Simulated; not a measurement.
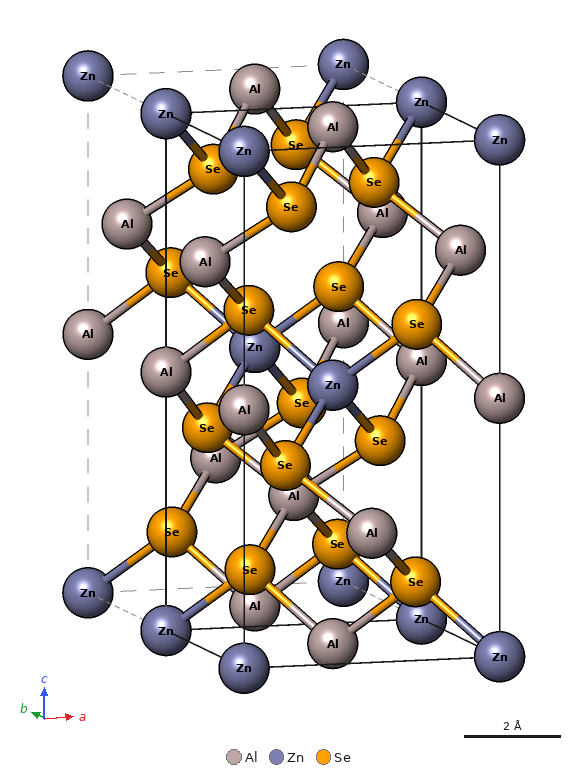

View slightly off an axis, drawn as a ball-and-stick model. The solid frame is a single conventional unit cell within a 1×2×1 block.

Al$_{2}$ZnSe$_{4}$, space group I-4 (No. 82), a = 5.57 Å, b = 5.57 Å, c = 10.90 Å, α = 90.00°, β = 90.00°, γ = 90.00°.

The numbers come from DFT, PBE with spin-orbit coupling, plane waves, PAW, using plane-wave cutoff 420 eV, k-points about 0.27 Å⁻¹ apart, no moments seeded, so the run stays non-magnetic, spinor wavefunctions.

Metal or not?

Answer. A semiconductor at this level, with a gap of 2.16 eV, direct.

Would the cell expand or shrink if it could?

Answer. The computed pressure is 1.8 GPa (compressed: it would expand).

The model was built from a structure listed in the Materials Project. Earlier steps of the study may have refined or changed the cell and positions. It went into a calculation with the program.

Timing: the run behind this (7 atoms in its input) took 63 s on one NVIDIA H100 GPU, with 2 threads of AMD EPYC 7R13 (Zen 3). The host was shared with other jobs. The program was a development build.
